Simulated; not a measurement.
**Ta: geometry relaxation (part 3 of 3)**

Ta (22 atoms in the cell); DFT PBEsol, scalar-relativistic, plane waves, PAW, no spin polarisation; cutoff 420 eV, 1×1×19 k-mesh, Gaussian smearing of 0.05 eV. The structure derives from an entry of the Crystallography Open Database. It belongs to a series of runs on one base structure; here: wire along [1 1 1], 22 atoms a period.

Geometry of the input (Å; fractional positions):
```
19.7000  0.0000  0.0000
0.0000  18.6000  0.0000
0.0000  0.0000  2.8410
Ta 0.3640  0.3753  0.0000
Ta 0.2961  0.2506  0.6667
Ta 0.3640  0.6247  0.0000
Ta 0.2961  0.5000  0.6667
Ta 0.2961  0.7494  0.6667
Ta 0.5680  0.2506  0.0000
Ta 0.5680  0.5000  0.0000
Ta 0.5000  0.3753  0.6667
Ta 0.5680  0.7494  0.0000
Ta 0.5000  0.6247  0.6667
Ta 0.7719  0.3753  0.0000
Ta 0.7039  0.2506  0.6667
Ta 0.7719  0.6247  0.0000
Ta 0.7039  0.5000  0.6667
Ta 0.7039  0.7494  0.6667
Ta 0.2281  0.3753  0.3333
Ta 0.2281  0.6247  0.3333
Ta 0.4320  0.2506  0.3333
Ta 0.4320  0.5000  0.3333
Ta 0.4320  0.7494  0.3333
Ta 0.6360  0.3753  0.3333
Ta 0.6360  0.6247  0.3333
```

### File populations.tsv, continued
```
12	Ta	0_6S	-	0.996411
12	Ta	1_5P	-	5.965324
12	Ta	2_5D	-	4.064021
13	Ta	0_5S	-	1.950709
13	Ta	0_6S	-	0.874649
13	Ta	1_5P	-	5.975989
13	Ta	2_5D	-	4.090778
14	Ta	0_5S	-	1.957526
14	Ta	0_6S	-	0.987826
14	Ta	1_5P	-	5.964662
14	Ta	2_5D	-	4.080699
15	Ta	0_5S	-	1.958393
15	Ta	0_6S	-	0.996411
15	Ta	1_5P	-	5.965324
15	Ta	2_5D	-	4.064021
16	Ta	0_5S	-	1.958393
16	Ta	0_6S	-	0.996411
16	Ta	1_5P	-	5.965324
16	Ta	2_5D	-	4.064021
17	Ta	0_5S	-	1.953789
17	Ta	0_6S	-	0.919237
17	Ta	1_5P	-	5.969006
17	Ta	2_5D	-	4.091693
18	Ta	0_5S	-	1.943321
18	Ta	0_6S	-	0.834155
18	Ta	1_5P	-	5.976062
18	Ta	2_5D	-	4.116185
19	Ta	0_5S	-	1.953789
19	Ta	0_6S	-	0.919237
19	Ta	1_5P	-	5.969006
19	Ta	2_5D	-	4.091693
20	Ta	0_5S	-	1.938616
20	Ta	0_6S	-	0.807181
20	Ta	1_5P	-	5.972652
20	Ta	2_5D	-	4.156274
21	Ta	0_5S	-	1.938616
21	Ta	0_6S	-	0.807181
21	Ta	1_5P	-	5.972652
21	Ta	2_5D	-	4.156274
```

### Trajectory as extended XYZ (Å, eV, eV/Å), 8 frames, from step=1 to step=8
```
22
Lattice="19.7000 0.0000 0.0000 0.0000 18.6000 0.0000 0.0000 0.0000 2.8410" Properties=species:S:1:pos:R:3:forces:R:3 step=1 energy=-215720.04005 pressure_GPa=-4.75
Ta    7.1715    6.9803    0.0000   -0.7240  -0.4497   0.0173
Ta    5.8322    4.6606    1.8940    0.6343   1.6523   0.0917
Ta    7.1715   11.6197    0.0000   -0.7240   0.4497   0.0173
Ta    5.8322    9.3000    1.8940   -0.6077   0.0000   0.4017
Ta    5.8322   13.9394    1.8940    0.6343  -1.6523   0.0917
Ta   11.1893    4.6606    0.0000    0.2402   0.4166   0.1697
Ta   11.1893    9.3000    0.0000    0.0467   0.0000   0.1670
Ta    9.8500    6.9803    1.8940    0.0000  -0.4187   0.0000
Ta   11.1893   13.9394    0.0000    0.2402  -0.4166   0.1697
Ta    9.8500   11.6197    1.8940    0.0000   0.4187   0.0000
Ta   15.2071    6.9803    0.0000   -1.5359  -0.4761   0.2739
Ta   13.8678    4.6606    1.8940   -0.6343   1.6523  -0.0917
Ta   15.2071   11.6197    0.0000   -1.5359   0.4761   0.2739
Ta   13.8678    9.3000    1.8940    0.6077   0.0000  -0.4017
Ta   13.8678   13.9394    1.8940   -0.6343  -1.6523  -0.0917
Ta    4.4929    6.9803    0.9470    1.5359  -0.4761  -0.2739
Ta    4.4929   11.6197    0.9470    1.5359   0.4761  -0.2739
Ta    8.5107    4.6606    0.9470   -0.2402   0.4166  -0.1697
Ta    8.5107    9.3000    0.9470   -0.0467   0.0000  -0.1670
Ta    8.5107   13.9394    0.9470   -0.2402  -0.4166  -0.1697
Ta   12.5285    6.9803    0.9470    0.7240  -0.4497  -0.0173
Ta   12.5285   11.6197    0.9470    0.7240   0.4497  -0.0173
22
Lattice="19.7000 0.0000 0.0000 0.0000 18.6000 0.0000 0.0000 0.0000 2.7385" Properties=species:S:1:pos:R:3:forces:R:3 step=2 energy=-215721.51007 pressure_GPa=1.29
Ta    7.1310    6.9641   -0.0008    1.2566   1.0287  -0.0195
Ta    5.9116    4.8358    1.8392   -0.1787  -0.8781   0.1015
Ta    7.1310   11.6359   -0.0008    1.2566  -1.0287  -0.0195
Ta    5.7675    9.3000    1.8792   -0.2373   0.0000   0.0966
Ta    5.9116   13.7642    1.8392   -0.1787   0.8781   0.1015
Ta   11.2056    4.7095    0.0263   -0.1427  -0.2028   0.0805
Ta   11.2030    9.3000    0.0181    0.0917   0.0000   0.0863
Ta    9.8500    6.9446    1.8257    0.0000   0.1970   0.0000
Ta   11.2056   13.8905    0.0263   -0.1427   0.2028   0.0805
Ta    9.8500   11.6554    1.8257    0.0000  -0.1970   0.0000
Ta   15.0438    6.9376    0.0381    0.7706   0.1867   0.2021
Ta   13.7884    4.8358    1.8122    0.1787  -0.8781  -0.1015
Ta   15.0438   11.6624    0.0381    0.7706  -0.1867   0.2021
Ta   13.9325    9.3000    1.7722    0.2373   0.0000  -0.0966
Ta   13.7884   13.7642    1.8122    0.1787   0.8781  -0.1015
Ta    4.6562    6.9376    0.8747   -0.7706   0.1867  -0.2021
Ta    4.6562   11.6624    0.8747   -0.7706  -0.1867  -0.2021
Ta    8.4944    4.7095    0.8866    0.1427  -0.2028  -0.0805
Ta    8.4970    9.3000    0.8948   -0.0917   0.0000  -0.0863
Ta    8.4944   13.8905    0.8866    0.1427   0.2028  -0.0805
Ta   12.5690    6.9641    0.9136   -1.2566   1.0287   0.0195
Ta   12.5690   11.6359    0.9136   -1.2566  -1.0287   0.0195
22
Lattice="19.7000 0.0000 0.0000 0.0000 18.6000 0.0000 0.0000 0.0000 2.7697" Properties=species:S:1:pos:R:3:forces:R:3 step=3 energy=-215721.80860 pressure_GPa=0.20
Ta    7.2427    7.0832   -0.0628   -0.7720  -0.5319   0.1378
Ta    5.9587    4.8505    1.8383    0.0870   0.1975  -0.0456
Ta    7.2427   11.5168   -0.0628   -0.7720   0.5319   0.1378
Ta    5.6847    9.3000    1.8931    0.2439   0.0000  -0.1038
Ta    5.9587   13.7495    1.8383    0.0870  -0.1975  -0.0456
Ta   11.1862    4.7326    0.1046    0.0519  -0.0702  -0.1953
Ta   11.1945    9.3000   -0.0145   -0.0572   0.0000   0.1766
Ta    9.8500    6.9707    1.8465    0.0000   0.4339   0.0000
Ta   11.1862   13.8674    0.1046    0.0519   0.0702  -0.1953
Ta    9.8500   11.6293    1.8465    0.0000  -0.4339   0.0000
Ta   15.0529    6.9653    0.1768   -0.1501  -0.1692   0.0246
Ta   13.7413    4.8505    1.8546   -0.0870   0.1975   0.0456
Ta   15.0529   11.6347    0.1768   -0.1501   0.1692   0.0246
Ta   14.0153    9.3000    1.7999   -0.2439   0.0000   0.1038
Ta   13.7413   13.7495    1.8546   -0.0870  -0.1975   0.0456
Ta    4.6471    6.9653    0.7464    0.1501  -0.1692  -0.0246
Ta    4.6471   11.6347    0.7464    0.1501   0.1692  -0.0246
Ta    8.5138    4.7326    0.8187   -0.0519  -0.0702   0.1953
Ta    8.5055    9.3000    0.9378    0.0572   0.0000  -0.1766
Ta    8.5138   13.8674    0.8187   -0.0519   0.0702   0.1953
Ta   12.4573    7.0832    0.9860    0.7720  -0.5319  -0.1378
Ta   12.4573   11.5168    0.9860    0.7720   0.5319  -0.1378
22
Lattice="19.7000 0.0000 0.0000 0.0000 18.6000 0.0000 0.0000 0.0000 2.7631" Properties=species:S:1:pos:R:3:forces:R:3 step=4 energy=-215721.97810 pressure_GPa=0.08
Ta    7.1955    7.0354   -0.0441   -0.0368  -0.0036  -0.0142
Ta    5.9573    4.8158    1.8377    0.0140   0.0165  -0.0116
Ta    7.1955   11.5646   -0.0441   -0.0368   0.0036  -0.0142
Ta    5.7138    9.3000    1.8531   -0.0963   0.0000   0.0766
Ta    5.9573   13.7842    1.8377    0.0140  -0.0165  -0.0116
Ta   11.1698    4.7314    0.0431    0.0593  -0.0164   0.0433
Ta   11.2191    9.3000    0.0261   -0.0365   0.0000   0.0345
Ta    9.8500    7.0137    1.8421    0.0000  -0.0137   0.0000
Ta   11.1698   13.8686    0.0431    0.0593   0.0164   0.0433
Ta    9.8500   11.5863    1.8421    0.0000   0.0137   0.0000
Ta   15.0624    6.9162    0.1657   -0.0465   0.0129   0.0021
Ta   13.7427    4.8158    1.8464   -0.0140   0.0165   0.0116
Ta   15.0624   11.6838    0.1657   -0.0465  -0.0129   0.0021
Ta   13.9862    9.3000    1.8310    0.0963   0.0000  -0.0766
Ta   13.7427   13.7842    1.8464   -0.0140  -0.0165   0.0116
Ta    4.6376    6.9162    0.7554    0.0465   0.0129  -0.0021
Ta    4.6376   11.6838    0.7554    0.0465  -0.0129  -0.0021
Ta    8.5302    4.7314    0.8779   -0.0593  -0.0164  -0.0433
Ta    8.4809    9.3000    0.8949    0.0365   0.0000  -0.0345
Ta    8.5302   13.8686    0.8779   -0.0593   0.0164  -0.0433
Ta   12.5045    7.0354    0.9651    0.0368  -0.0036   0.0142
Ta   12.5045   11.5646    0.9651    0.0368   0.0036   0.0142
22
Lattice="19.7000 0.0000 0.0000 0.0000 18.6000 0.0000 0.0000 0.0000 2.7659" Properties=species:S:1:pos:R:3:forces:R:3 step=5 energy=-215721.97793 pressure_GPa=0.09 accepted=F
Ta    7.1877    7.0414   -0.0529    0.0008   0.0174  -0.0364
Ta    5.9554    4.8247    1.8129    0.0030  -0.0187   0.0270
Ta    7.1877   11.5586   -0.0529    0.0008  -0.0174  -0.0364
Ta    5.6842    9.3000    1.8787    0.0401   0.0000  -0.0381
Ta    5.9554   13.7753    1.8129    0.0030   0.0187   0.0270
Ta   11.1819    4.7422    0.0773   -0.0338  -0.0276  -0.0861
Ta   11.2264    9.3000    0.0320   -0.0735   0.0000  -0.0279
Ta    9.8500    7.0187    1.8440    0.0000  -0.0137   0.0000
Ta   11.1819   13.8578    0.0773   -0.0338   0.0276  -0.0861
Ta    9.8500   11.5813    1.8440    0.0000   0.0137   0.0000
Ta   15.0641    6.9259    0.1716    0.0458  -0.0213   0.0088
Ta   13.7446    4.8247    1.8750   -0.0030  -0.0187  -0.0270
Ta   15.0641   11.6741    0.1716    0.0458   0.0213   0.0088
Ta   14.0158    9.3000    1.8092   -0.0401   0.0000   0.0381
Ta   13.7446   13.7753    1.8750   -0.0030   0.0187  -0.0270
Ta    4.6359    6.9259    0.7504   -0.0458  -0.0213  -0.0088
Ta    4.6359   11.6741    0.7504   -0.0458   0.0213  -0.0088
Ta    8.5181    4.7422    0.8447    0.0338  -0.0276   0.0861
Ta    8.4736    9.3000    0.8900    0.0735   0.0000   0.0279
Ta    8.5181   13.8578    0.8447    0.0338   0.0276   0.0861
Ta   12.5123    7.0414    0.9749   -0.0008   0.0174   0.0364
Ta   12.5123   11.5586    0.9749   -0.0008  -0.0174   0.0364
22
Lattice="19.7000 0.0000 0.0000 0.0000 18.6000 0.0000 0.0000 0.0000 2.7661" Properties=species:S:1:pos:R:3:forces:R:3 step=6 energy=-215721.98421 pressure_GPa=-0.00
Ta    7.1931    7.0367   -0.0470   -0.0082   0.0015  -0.0018
Ta    5.9580    4.8175    1.8346    0.0117   0.0079  -0.0075
Ta    7.1931   11.5633   -0.0470   -0.0082  -0.0015  -0.0018
Ta    5.7006    9.3000    1.8682   -0.0129   0.0000   0.0146
Ta    5.9580   13.7825    1.8346    0.0117  -0.0079  -0.0075
Ta   11.1748    4.7305    0.0521    0.0154   0.0039   0.0109
Ta   11.2180    9.3000    0.0286    0.0049   0.0000  -0.0056
Ta    9.8500    7.0117    1.8441    0.0000  -0.0012   0.0000
Ta   11.1748   13.8695    0.0521    0.0154  -0.0039   0.0109
Ta    9.8500   11.5883    1.8441    0.0000   0.0012   0.0000
Ta   15.0605    6.9179    0.1655   -0.0064   0.0086   0.0033
Ta   13.7420    4.8175    1.8536   -0.0117   0.0079   0.0075
Ta   15.0605   11.6821    0.1655   -0.0064  -0.0086   0.0033
Ta   13.9994    9.3000    1.8200    0.0129   0.0000  -0.0146
Ta   13.7420   13.7825    1.8536   -0.0117  -0.0079   0.0075
Ta    4.6395    6.9179    0.7565    0.0064   0.0086  -0.0033
Ta    4.6395   11.6821    0.7565    0.0064  -0.0086  -0.0033
Ta    8.5252    4.7305    0.8700   -0.0154   0.0039  -0.0109
Ta    8.4820    9.3000    0.8935   -0.0049   0.0000   0.0056
Ta    8.5252   13.8695    0.8700   -0.0154  -0.0039  -0.0109
Ta   12.5069    7.0367    0.9691    0.0082   0.0015   0.0018
Ta   12.5069   11.5633    0.9691    0.0082  -0.0015   0.0018
22
Lattice="19.7000 0.0000 0.0000 0.0000 18.6000 0.0000 0.0000 0.0000 2.7676" Properties=species:S:1:pos:R:3:forces:R:3 step=7 energy=-215721.98441 pressure_GPa=0.01
Ta    7.1907    7.0407   -0.0533    0.0000  -0.0022  -0.0121
Ta    5.9586    4.8233    1.8217   -0.0027  -0.0095   0.0091
Ta    7.1907   11.5593   -0.0533    0.0000   0.0022  -0.0121
Ta    5.6945    9.3000    1.8638   -0.0033   0.0000   0.0085
Ta    5.9586   13.7767    1.8217   -0.0027   0.0095   0.0091
Ta   11.1764    4.7363    0.0592    0.0006  -0.0007  -0.0050
Ta   11.2194    9.3000    0.0304    0.0007   0.0000  -0.0056
Ta    9.8500    7.0148    1.8451    0.0000  -0.0044   0.0000
Ta   11.1764   13.8637    0.0592    0.0006   0.0007  -0.0050
Ta    9.8500   11.5852    1.8451    0.0000   0.0044   0.0000
Ta   15.0638    6.9215    0.1778   -0.0088   0.0008  -0.0067
Ta   13.7414    4.8233    1.8684    0.0027  -0.0095  -0.0091
Ta   15.0638   11.6785    0.1778   -0.0088  -0.0008  -0.0067
Ta   14.0055    9.3000    1.8264    0.0033   0.0000  -0.0085
Ta   13.7414   13.7767    1.8684    0.0027   0.0095  -0.0091
Ta    4.6362    6.9215    0.7448    0.0088   0.0008   0.0067
Ta    4.6362   11.6785    0.7448    0.0088  -0.0008   0.0067
Ta    8.5236    4.7363    0.8633   -0.0006  -0.0007   0.0050
Ta    8.4806    9.3000    0.8922   -0.0007   0.0000   0.0056
Ta    8.5236   13.8637    0.8633   -0.0006   0.0007   0.0050
Ta   12.5093    7.0407    0.9759    0.0000  -0.0022   0.0121
Ta   12.5093   11.5593    0.9759    0.0000   0.0022   0.0121
22
Lattice="19.7000 0.0000 0.0000 0.0000 18.6000 0.0000 0.0000 0.0000 2.7676" Properties=species:S:1:pos:R:3:forces:R:3 step=8 energy=-215721.98185 pressure_GPa=0.01
Ta    7.1907    7.0407   -0.0533    0.0000  -0.0021  -0.0121
Ta    5.9586    4.8233    1.8217   -0.0028  -0.0096   0.0091
Ta    7.1907   11.5593   -0.0533    0.0000   0.0021  -0.0121
Ta    5.6945    9.3000    1.8638   -0.0033   0.0000   0.0085
Ta    5.9586   13.7767    1.8217   -0.0028   0.0096   0.0091
Ta   11.1764    4.7363    0.0592    0.0006  -0.0008  -0.0050
Ta   11.2194    9.3000    0.0304    0.0007   0.0000  -0.0056
Ta    9.8500    7.0148    1.8451    0.0000  -0.0044   0.0000
Ta   11.1764   13.8637    0.0592    0.0006   0.0008  -0.0050
Ta    9.8500   11.5852    1.8451    0.0000   0.0044   0.0000
Ta   15.0638    6.9215    0.1778   -0.0087   0.0008  -0.0066
Ta   13.7414    4.8233    1.8684    0.0028  -0.0096  -0.0091
Ta   15.0638   11.6785    0.1778   -0.0087  -0.0008  -0.0066
Ta   14.0055    9.3000    1.8264    0.0033   0.0000  -0.0085
Ta   13.7414   13.7767    1.8684    0.0028   0.0096  -0.0091
Ta    4.6362    6.9215    0.7448    0.0087   0.0008   0.0066
Ta    4.6362   11.6785    0.7448    0.0087  -0.0008   0.0066
Ta    8.5236    4.7363    0.8633   -0.0006  -0.0008   0.0050
Ta    8.4806    9.3000    0.8922   -0.0007   0.0000   0.0056
Ta    8.5236   13.8637    0.8633   -0.0006   0.0008   0.0050
Ta   12.5093    7.0407    0.9759    0.0000  -0.0021   0.0121
Ta   12.5093   11.5593    0.9759    0.0000   0.0021   0.0121
```

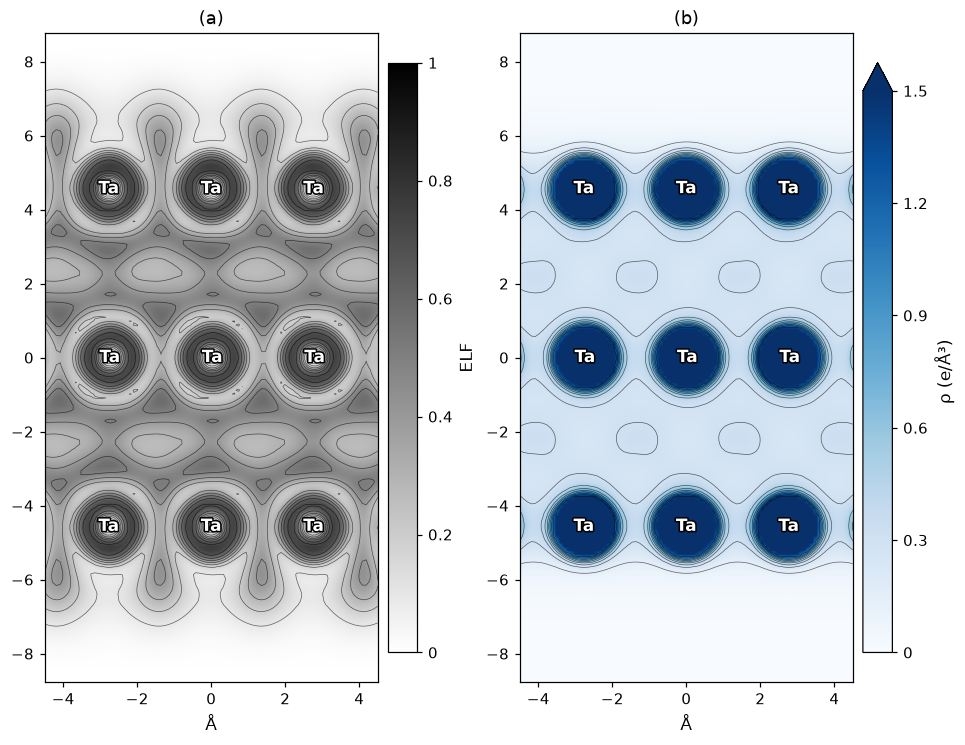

(a) ELF; (b) valence pseudo-density on the (100) plane of the calculation cell, a cut from vacuum to vacuum. Atoms in the plane: Ta. Ta–Ta (2.77 Å): the density is about 0.37 e/Å³ at the midpoint; the ELF is about 0.35 at the midpoint (no shared electron pair). The density dies away to nearly zero in the vacuum. The strong features right at Ta lie inside the PAW spheres (semicore, d or f shells) and say nothing about bonding. In a PAW calculation such maps are meaningful between the atoms, not at the nuclei.

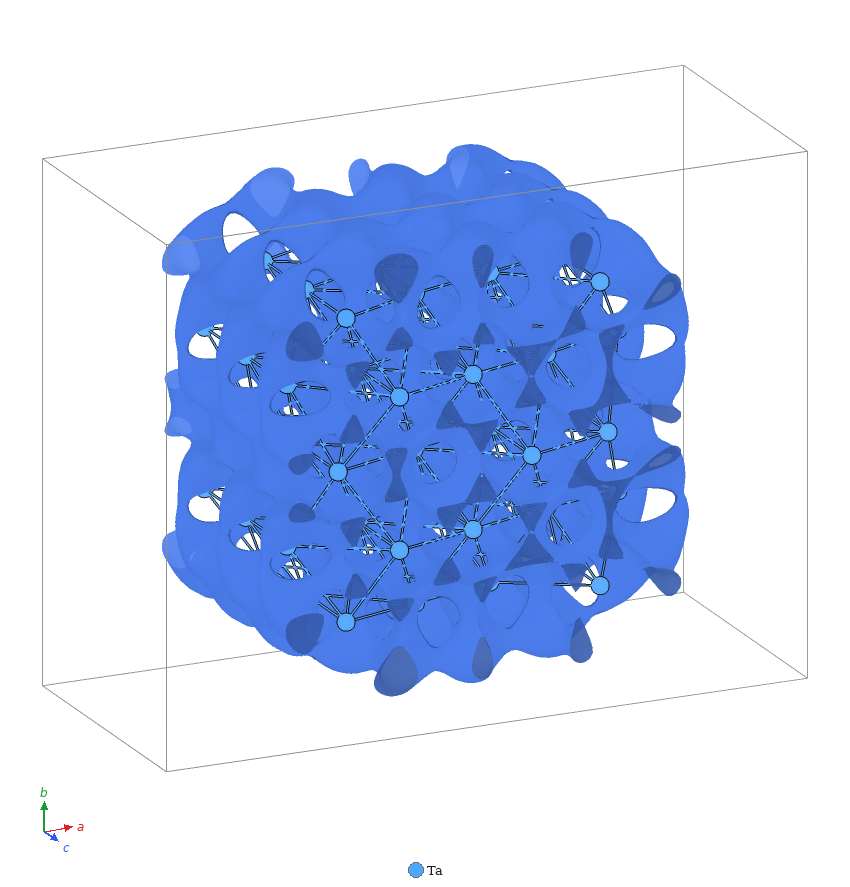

Isosurface of the ELF at 0.4 (blue), seen from the side, at a tilt. Only the valence region is drawn (cores and ρ < 0.01 e/Å³ removed). Sticks mark near contacts. The ELF exceeds this value in channels that run through the cell in one direction, counted in one cell of 22 atoms.

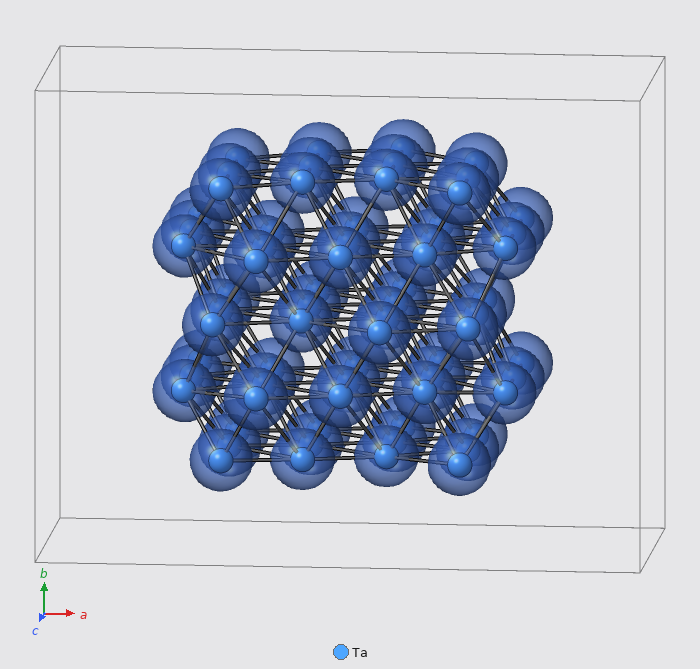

Isosurface of the valence charge density (pseudo) at 0.6 e/Å³ (blue), seen from the side, at a tilt. Sticks mark near contacts. At this value the density breaks into separate islands; it holds about 70 % of the electrons treated as valence (semicore included). It is pinched off along the Ta–Ta (2.68 Å), Ta–Ta (2.74 Å), Ta–Ta (2.80 Å) and Ta–Ta (2.84 Å) contacts. On the grid the lowest density along these lines, outside the cores, is 0.44 e/Å³ (Ta–Ta, 2.68 Å), 0.39 e/Å³ (Ta–Ta, 2.74 Å), 0.33 e/Å³ (Ta–Ta, 2.80 Å) and 0.31 e/Å³ (Ta–Ta, 2.84 Å).

The PBEsol cell relaxation behind this (22 atoms in its input) needed 11 min of wall time on 4 threads of Intel Xeon Platinum 8259CL (Skylake/Cascade Lake), with a peak memory of 4.3 GiB. The command was `dft run input.yaml --threads 4 --pin off --max-ram 11264MiB --backend cpu --events-out ev --progress --plain --runs-dir out`. The host was shared, so the time is rough. The program was a development build.
